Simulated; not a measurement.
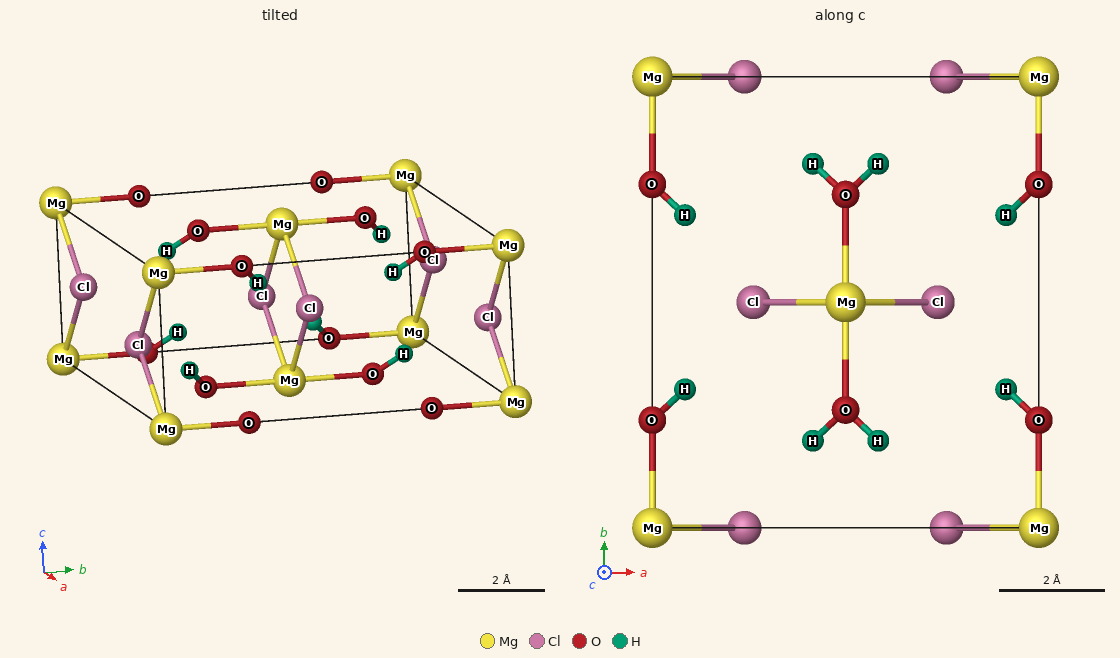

Shown here is a ball-and-stick view of the crystal, taken slightly off an axis and along the c axis. The wireframe shows the conventional unit cell. Cell: a = 7.47 Å, b = 8.63 Å, c = 3.67 Å, α = 90.00°, β = 98.58°, γ = 90.00°.

The starting point was a measured structure from the Crystallography Open Database, scaled to 101.8 % of the listed volume. The atoms were relaxed in a fixed cell with DFT, PAW plane waves, PBE.

Q: Notes on the structure:

A: It has the composition MgH₄Cl₂O₂. Space group C2/m (No. 12), lattice base-centred monoclinic. The cell comprises 2 formula units: 2 Mg, 8 H, 4 Cl, 4 O. About every Mg there are four Cl and two O in a distorted octahedral arrangement (about 2.5 Å to Cl, 2.1 Å to O). Cl is coordinated by two Mg in a bent arrangement at about 2.5 Å. About every O there are two H and one Mg (about 1.0 Å to H, 2.1 Å to Mg). Each H has one O at about 1.0 Å. The bonds build MgH4Cl2O2 chains along [001].

Results below were computed with an electronic-structure code, DFT, PAW plane waves, PBE; the settings were plane waves up to 420 eV, k-points about 0.29 Å⁻¹ apart, Fermi-Dirac smearing of 0.1 eV, no spin polarisation.

Q: Metal or not?

A: An insulator at this level, with a gap of 5.27 eV on the k-mesh.

Q: State the Bader charges by element.

A: Mg +1.74 e; H +0.60 e; Cl -0.82 e; O -1.26 e.

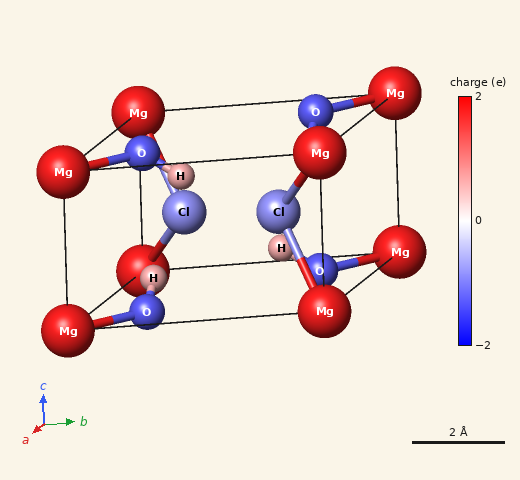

The atoms coloured by those charges. The run's cell of 9 atoms is drawn, so axes and origin can differ from the first picture.

Q: Is the structure in equilibrium?

A: No. All forces vanish to within 0.01 eV/Å. The pressure is 0.1 GPa, close to zero. The stress isn't hydrostatic: its largest component is 0.8 GPa in size.

Run time: the run behind this (9 atoms in its input) needed 64 s of wall time on 2 threads of Arm Neoverse V2, with a peak memory of 0.43 GiB. The command was `dft run input.yaml --threads 2 --pin off --max-ram 2560MiB --backend cpu --events-out ev --progress --plain --runs-dir out`. The host was shared, and the program was a development build.
